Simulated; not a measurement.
## Single-point calculation of Ti$_{35}$GeO$_{18}$ (charge −1) (part 1 of 3)

System: Ti$_{35}$GeO$_{18}$ (defect cell, 54 atoms in the cell, total charge −1).
Method: DFT PBE, scalar-relativistic, plane waves, PAW, spin-polarised.

The structure derives from an entry of the Crystallography Open Database.

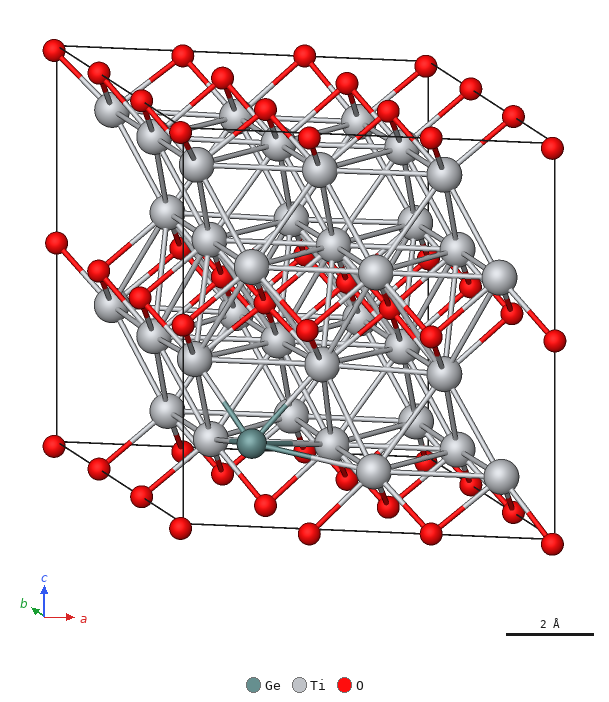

Fig. 1: The structure as given in the input (ball-and-stick view of the cell of the calculation, seen at an oblique angle).

Input:
```yaml
crystal:
  lattice:
    - [8.7582, 0.0, 0.0]
    - [-4.3791, 7.584824, 0.0]
    - [0.0, 0.0, 9.426]
  atoms:
    - { symbol: Ge, position: [0.2224056191, 0.1109036567, 0.1881211448], spin: 0.2 }
    - { symbol: Ti, position: [0.2224342573, 0.1109614786, 0.6341554955] }
    - { symbol: Ti, position: [0.224340193, 0.4402932276, 0.1312663927] }
    - { symbol: Ti, position: [0.222401227, 0.4448084438, 0.6337334445] }
    - { symbol: Ti, position: [0.2243650878, 0.783545827, 0.1312574933] }
    - { symbol: Ti, position: [0.222394492, 0.7770837853, 0.6337170115] }
    - { symbol: Ti, position: [0.5498828498, 0.1090232051, 0.131263159] }
    - { symbol: Ti, position: [0.5563094819, 0.1110091578, 0.6337228332] }
    - { symbol: Ti, position: [0.5498625243, 0.4403330288, 0.1312533991] }
    - { symbol: Ti, position: [0.5563054048, 0.4448167488, 0.6337220406] }
    - { symbol: Ti, position: [0.5557433454, 0.7776177656, 0.133748787] }
    - { symbol: Ti, position: [0.5557681704, 0.7776394685, 0.6294891142] }
    - { symbol: Ti, position: [0.8930624279, 0.1090342458, 0.1312816751] }
    - { symbol: Ti, position: [0.8885829346, 0.1109864919, 0.6337464762] }
    - { symbol: Ti, position: [0.8890677445, 0.4442990912, 0.1302103422] }
    - { symbol: Ti, position: [0.8890938367, 0.4442956998, 0.6352557325] }
    - { symbol: Ti, position: [0.8930631152, 0.7835331298, 0.1312630145] }
    - { symbol: Ti, position: [0.8885717908, 0.7770930253, 0.6337257596] }
    - { symbol: Ti, position: [0.1082178608, 0.2251824867, 0.3734178775] }
    - { symbol: Ti, position: [0.1119709781, 0.2214036558, 0.8649984594] }
    - { symbol: Ti, position: [0.1111188202, 0.5552971769, 0.3626949244] }
    - { symbol: Ti, position: [0.1111284779, 0.5552924958, 0.8660845265] }
    - { symbol: Ti, position: [0.1082161584, 0.8825108064, 0.3734717059] }
    - { symbol: Ti, position: [0.1119802735, 0.8900264132, 0.8649794399] }
    - { symbol: Ti, position: [0.4508350617, 0.2251675924, 0.3734429398] }
    - { symbol: Ti, position: [0.443362165, 0.2214118446, 0.8649846901] }
    - { symbol: Ti, position: [0.4444609715, 0.5550230564, 0.3653121797] }
    - { symbol: Ti, position: [0.4465058121, 0.5591215318, 0.8618048211] }
    - { symbol: Ti, position: [0.4444661958, 0.8889261751, 0.365305072] }
    - { symbol: Ti, position: [0.446521564, 0.8868701245, 0.861802638] }
    - { symbol: Ti, position: [0.7780890901, 0.2222707239, 0.362722025] }
    - { symbol: Ti, position: [0.7780966376, 0.2222589545, 0.8660715008] }
    - { symbol: Ti, position: [0.7780793858, 0.5552848184, 0.3627160599] }
    - { symbol: Ti, position: [0.7780728805, 0.5553093766, 0.8660881751] }
    - { symbol: Ti, position: [0.7783750394, 0.8889239124, 0.3653114238] }
    - { symbol: Ti, position: [0.7742335962, 0.8868647615, 0.8618227438] }
    - { symbol: O, position: [-0.0083301267, -0.0044176177, -0.0115637405], spin: 0.2 }
    - { symbol: O, position: [-0.0002086912, -0.0003388729, 0.5013820183] }
    - { symbol: O, position: [0.001315759, 0.3320710445, -0.0007335907] }
    - { symbol: O, position: [-0.0017681998, 0.3351582819, 0.5005466745] }
    - { symbol: O, position: [0.0013327788, 0.6687524501, -0.0007383193] }
    - { symbol: O, position: [-0.0017711111, 0.6625385053, 0.5005346331] }
    - { symbol: O, position: [0.33781566, -0.0044184251, -0.0115851735], spin: 0.2 }
    - { symbol: O, position: [0.3337732846, -0.0003708537, 0.5013744842] }
    - { symbol: O, position: [0.3378041357, 0.3417160866, -0.0115686694], spin: 0.2 }
    - { symbol: O, position: [0.3337392975, 0.3336105458, 0.5013821058] }
    - { symbol: O, position: [0.3326298096, 0.6660536859, 0.0003865745] }
    - { symbol: O, position: [0.3318553868, 0.6656706265, 0.4979966623] }
    - { symbol: O, position: [0.6673162585, 0.0007229841, 0.000348356] }
    - { symbol: O, position: [0.6677216207, 0.0015311061, 0.4980023931] }
    - { symbol: O, position: [0.6646170292, 0.3320452207, -0.0007440611] }
    - { symbol: O, position: [0.6708382517, 0.3351592345, 0.5005342171] }
    - { symbol: O, position: [0.6673044711, 0.6660657962, 0.0003582145] }
    - { symbol: O, position: [0.6677068559, 0.6656769339, 0.4980092231] }
magnetization:
  spin_polarized: true
total_charge: -1
basis:
  ecutwfc: 420
  fft_grid_basis: typed
kpoints:
  mp_grid: { grid: [3, 3, 1] }
hamiltonian:
  xc: pbe
  pseudopotentials: { kind: paw }
scf:
  occupations: { method: gaussian, width: 0.05 }
output:
  forces: true
  stress: false
  eigenvalues: true
  bader: true
  write_density: true
  volumetric_format: npy
  populations: true
```

Command:
```bash
dft run input.yaml --threads 8 --pin off --max-ram 16384MiB --backend cpu --events-out ev --progress --plain --runs-dir out
```

The program's output:
```
Engine: dft, x86_64-unknown-linux-gnu
Pseudopotentials: kind: paw
Pseudopotential: Ge, paw, valence charge 14, recommended cutoff 420 eV (normal), Ge.paw
Pseudopotential: Ti, paw, valence charge 12, recommended cutoff 420 eV (normal), Ti.paw
Pseudopotential: O, paw, valence charge 6, recommended cutoff 420 eV (normal), O.paw
Functional definition: PBE
  parameter kappa = 0.804
  parameter beta = 0.06672455060314922
  exchange = pbe_x(kappa = kappa, mu = beta*pi^2/3)
  correlation = pbe_c(beta = beta)
Crystal: 54 atoms, lattice volume = 626.164 Å³
Basis set: ecut = 420 eV, 12253 PW (Γ), exchange–correlation on 120×120×128 points (8 copies of the dense FFT grid, shifted against one another)
Bands: 327, of which v1, the nominal top of the filled ones, is band 272 counted from 1 (271 counted from 0)
Symmetry: 1 space group operations
Space group: P1 (ITA 1), of the structure as read, at distance tolerance 8.6e-5 Å
Magnetic group: BNS 1.1 (UNI 1), of the structure as read, at distance tolerance 8.6e-5 Å
k-points: 5 of 9 (time reversal used)
Non-local potential: Ge, projectors of the file, l = 0: 2, l = 1: 2, l = 2: 3, l = 3: 1
Non-local potential: Ti, projectors of the file, l = 0: 3, l = 1: 2, l = 2: 3, l = 3: 1
Non-local potential: O, projectors of the file, l = 0: 2, l = 1: 2, l = 2: 1
PAW form: soft (Blöchl's): semilocal exchange-correlation on the pseudo side does not see the compensation charge
PAW one-centre angular grid: Ge, 590 points (default); XC on 64 Gauss nodes
PAW one-centre angular grid: Ti, 590 points (default); XC on 64 Gauss nodes
PAW one-centre angular grid: O, 110 points (default); XC on 64 Gauss nodes
Initial density: superposition of atomic densities (chi_scale 0.1, normalization cell, long waves kept (reshape's long-wave potential 0.23 eV rms))
Starting moments: Σ|m| = 0.8 μB on 4 of 54 sites
Initial wavefunctions: pseudopotential atomic-orbital guess
Functional: x = pbe(κ = 0.804, μ = 0.2195149727645171), c = pbe(β = 0.06672455060314922)
SCF iter   1: F=—  HF=-102106.355985 eV  |F-HF|=—  |Δ(HF+E_count)|=         —  Δρ=8.94e-2 (↑8.94e-2 ↓8.70e-2)  dr2=4.15e2  dr2_m=5.91e-2  M=0.040 μB ∫|m|=0.264 μB  β_m=0.30  ethr=3.10e-3  ⟨swp⟩=5.0  Hψ=12317  notcnv=0  defer=4
Mixer restart at iter 1: flushing history
preconditioner: auto → Kerker (q_TF=auto, 2.664 Å⁻¹)  [metal: Δε(μ)=0.033 eV  Ē_g=7.222 eV  σ=0.050 eV  W_gap=0.36  n_scr=210 (ndim 8)  ℏωp=24.1 eV  f_vac=0.000  D(μ)=27.13/eV (n_scr^D=224)]
spin=Collinear: Kerker preconditioning applied to the charge; magnetization (m = ρ↑ − ρ↓) channel mixes plain (no charge-response kernel on spin).
SCF iter   2: F=—  HF=-102059.820642 eV  |F-HF|=—  |Δ(HF+E_count)|=    4.65e1  Δρ=3.63e-2 (↑3.63e-2 ↓3.42e-2)  dr2=1.30e2  dr2_m=4.32e-2  M=0.013 μB ∫|m|=0.149 μB  β_m=0.39  ethr=3.10e-3  ⟨swp⟩=4.0  Hψ=6034  notcnv=0  defer=420
preconditioner: auto → Resta (q_TF=auto, 2.664 Å⁻¹)  ε∞=10.1  [insulator: Δε(μ)=0.090 eV  Ē_g=7.974 eV  σ=0.050 eV  W_gap=0.69  n_scr=210 (ndim 8)  ℏωp=24.1 eV  f_vac=0.000  D(μ)=15.54/eV (n_scr^D=84)  ε∞_Penn≈10.1]
spin=Collinear: Resta preconditioning applied to the charge; magnetization (m = ρ↑ − ρ↓) channel mixes plain (no charge-response kernel on spin).
SCF iter   3: F=—  HF=-102038.223059 eV  |F-HF|=—  |Δ(HF+E_count)|=    2.16e1  Δρ=2.00e-2 (↑1.97e-2 ↓2.00e-2)  dr2=4.08e1  dr2_m=1.40e-2  M=0.003 μB ∫|m|=0.078 μB  β_m=0.58  ethr=3.10e-3  ⟨swp⟩=3.2  Hψ=5176  notcnv=0  defer=460
SCF iter   4: F=—  HF=-102032.248673 eV  |F-HF|=—  |Δ(HF+E_count)|=    5.97e0  Δρ=1.19e-2 (↑1.19e-2 ↓1.19e-2)  dr2=7.45e0  dr2_m=8.53e-5  M=-0.003 μB ∫|m|=0.020 μB  β_m=0.54  ethr=3.10e-3  ⟨swp⟩=6.0  Hψ=7708  notcnv=0  defer=448
SCF iter   5: F=—  HF=-102031.802476 eV  |F-HF|=—  |Δ(HF+E_count)|=   4.46e-1  Δρ=8.39e-3 (↑8.38e-3 ↓8.39e-3)  dr2=3.54e0  dr2_m=1.35e-4  M=-0.002 μB ∫|m|=0.011 μB  β_m=0.47  ethr=1.37e-3  ⟨swp⟩=4.3  Hψ=4756  notcnv=0  defer=442
SCF iter   6: F=—  HF=-102031.575094 eV  |F-HF|=—  |Δ(HF+E_count)|=   2.27e-1  Δρ=2.77e-3 (↑2.77e-3 ↓2.75e-3)  dr2=2.98e-1  dr2_m=6.15e-5  M=-0.001 μB ∫|m|=0.008 μB  β_m=0.58  ethr=6.52e-4  ⟨swp⟩=2.4  Hψ=3724  notcnv=0  defer=442
SCF iter   7: F=—  HF=-102031.584200 eV  |F-HF|=—  |Δ(HF+E_count)|=   9.11e-3  Δρ=2.48e-3 (↑2.48e-3 ↓2.48e-3)  dr2=5.18e-1  dr2_m=9.75e-6  M=-0.001 μB ∫|m|=0.004 μB  β_m=0.58  ethr=5.50e-5  ⟨swp⟩=2.7  Hψ=4476  notcnv=0  defer=442
SCF iter   8: F=—  HF=-102031.557327 eV  |F-HF|=—  |Δ(HF+E_count)|=   2.69e-2  Δρ=8.26e-4 (↑8.25e-4 ↓8.26e-4)  dr2=3.59e-2  dr2_m=1.32e-6  M=-0.000 μB ∫|m|=0.002 μB  β_m=0.53  ethr=5.50e-5  ⟨swp⟩=2.0  Hψ=3886  notcnv=0  defer=442
SCF iter   9: F=—  HF=-102031.556750 eV  |F-HF|=—  |Δ(HF+E_count)|=   5.78e-4  Δρ=4.16e-4 (↑4.13e-4 ↓4.16e-4)  dr2=1.21e-2  dr2_m=1.27e-7  M=-0.000 μB ∫|m|=0.002 μB  β_m=0.47  ethr=6.61e-6  ⟨swp⟩=2.0  Hψ=3812  notcnv=0  defer=442
SCF iter  10: F=—  HF=-102031.557471 eV  |F-HF|=—  |Δ(HF+E_count)|=   7.21e-4  Δρ=1.94e-4 (↑1.93e-4 ↓1.94e-4)  dr2=2.18e-3  dr2_m=6.71e-8  M=-0.000 μB ∫|m|=0.001 μB  β_m=0.61  ethr=2.22e-6  ⟨swp⟩=2.0  Hψ=3334  notcnv=0  defer=442
SCF iter  11: F=—  HF=-102031.558095 eV  |F-HF|=—  |Δ(HF+E_count)|=   6.25e-4  Δρ=1.82e-4 (↑1.81e-4 ↓1.82e-4)  dr2=2.08e-3  dr2_m=2.07e-8  M=-0.000 μB ∫|m|=0.001 μB  β_m=0.50  ethr=4.01e-7  ⟨swp⟩=2.0  Hψ=4352  notcnv=0  defer=442
SCF iter  12: F=—  HF=-102031.558040 eV  |F-HF|=—  |Δ(HF+E_count)|=   5.50e-5  Δρ=4.42e-5 (↑4.42e-5 ↓4.38e-5)  dr2=7.35e-5  dr2_m=6.20e-9  M=-0.000 μB ∫|m|=0.000 μB  β_m=0.55  ethr=3.83e-7  ⟨swp⟩=2.0  Hψ=3668  notcnv=0  defer=442
SCF iter  13: F=—  HF=-102031.558226 eV  |F-HF|=—  |Δ(HF+E_count)|=   1.86e-4  Δρ=2.69e-5 (↑2.67e-5 ↓2.69e-5)  dr2=3.36e-5  dr2_m=1.28e-9  M=-0.000 μB ∫|m|=0.000 μB  β_m=0.51  ethr=1.35e-8  ⟨swp⟩=2.2  Hψ=4422  notcnv=0  defer=442
SCF iter  14: F=—  HF=-102031.558226 eV  |F-HF|=—  |Δ(HF+E_count)|=   9.89e-8  Δρ=1.79e-5 (↑1.79e-5 ↓1.78e-5)  dr2=1.44e-5  dr2_m=6.06e-10  M=-0.000 μB ∫|m|=0.000 μB  β_m=0.47  ethr=6.19e-9  ⟨swp⟩=2.0  Hψ=3778  notcnv=0  defer=442
SCF iter  15: F=—  HF=-102031.558230 eV  |F-HF|=—  |Δ(HF+E_count)|=   3.68e-6  Δρ=8.08e-6 (↑8.08e-6 ↓8.02e-6)  dr2=2.84e-6  dr2_m=2.50e-10  M=-0.000 μB ∫|m|=0.000 μB  β_m=0.54  ethr=2.65e-9  ⟨swp⟩=2.0  Hψ=3683  notcnv=0  defer=442
SCF iter  16: F=—  HF=-102031.558233 eV  |F-HF|=—  |Δ(HF+E_count)|=   2.72e-6  Δρ=5.93e-6 (↑5.93e-6 ↓5.90e-6)  dr2=2.03e-6  dr2_m=8.19e-11  M=0.000 μB ∫|m|=0.000 μB  β_m=0.51  ethr=5.23e-10  ⟨swp⟩=2.0  Hψ=4352  notcnv=0  defer=442
SCF iter  17: F=—  HF=-102031.558233 eV  |F-HF|=—  |Δ(HF+E_count)|=   2.92e-7  Δρ=3.18e-6 (↑3.15e-6 ↓3.18e-6)  dr2=7.80e-7  dr2_m=3.52e-11  M=0.000 μB ∫|m|=0.000 μB  β_m=0.53  ethr=3.74e-10  ⟨swp⟩=2.0  Hψ=4352  notcnv=0  defer=442
SCF iter  18: F=—  HF=-102031.558233 eV  |F-HF|=—  |Δ(HF+E_count)|=   1.55e-8  Δρ=2.25e-6 (↑2.25e-6 ↓2.24e-6)  dr2=2.47e-7  dr2_m=1.32e-11  M=0.000 μB ∫|m|=0.000 μB  β_m=0.43  ethr=1.44e-10  ⟨swp⟩=2.0  Hψ=4352  notcnv=0  defer=442
SCF iter  19: F=-102031.558233 eV  HF=-102031.558233 eV  |F-HF|=2.87e-8  |Δ(HF+E_count)|=   1.43e-8  Δρ=8.76e-7 (↑8.76e-7 ↓8.75e-7)  dr2=4.08e-8  dr2_m=7.17e-12  M=0.000 μB ∫|m|=0.000 μB  ethr=1.84e-11  ⟨swp⟩=16.6  Hψ=15224  notcnv=0
SCF 1 converged in 19 iterations: F = -102031.558233 eV  dr2 = 4.08e-8
  greatest PAW one-centre occupation: 0.999 electrons in one spin orbital (limit 2), on the Ti atom at site 25 (counted from 0), in its partial waves of l = 0
```

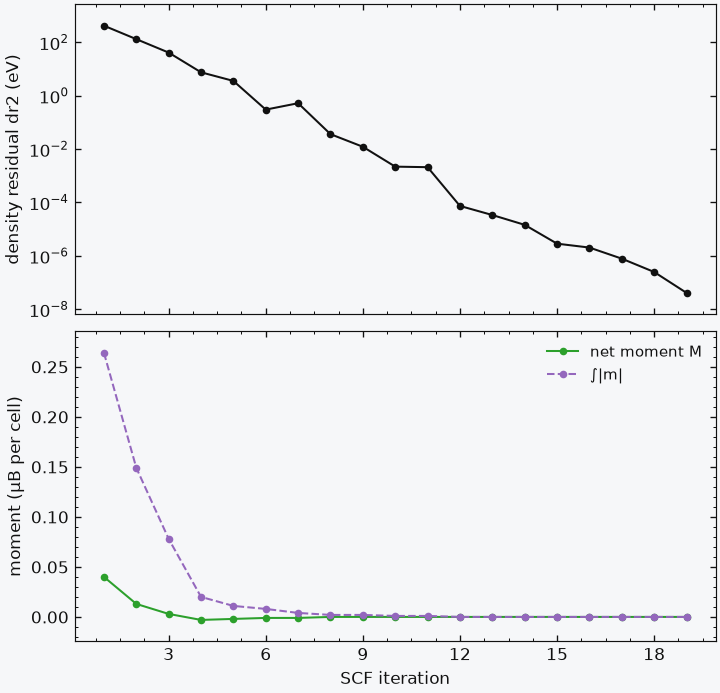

Fig. 2: Convergence of the self-consistent field: density residual dr2 and magnetic moment against the SCF iteration. The residual falls almost steadily, with no more than small rises. The net moment stays at 0.0 μB per cell, and ∫|m| falls to zero.

Time and hardware: the run behind this (54 atoms in its input) took 2.2 min on 8 threads of Intel Xeon 6975P-C (Granite Rapids), with a peak memory of 7.6 GiB. The host was shared, so the time is rough. The program was a development build.
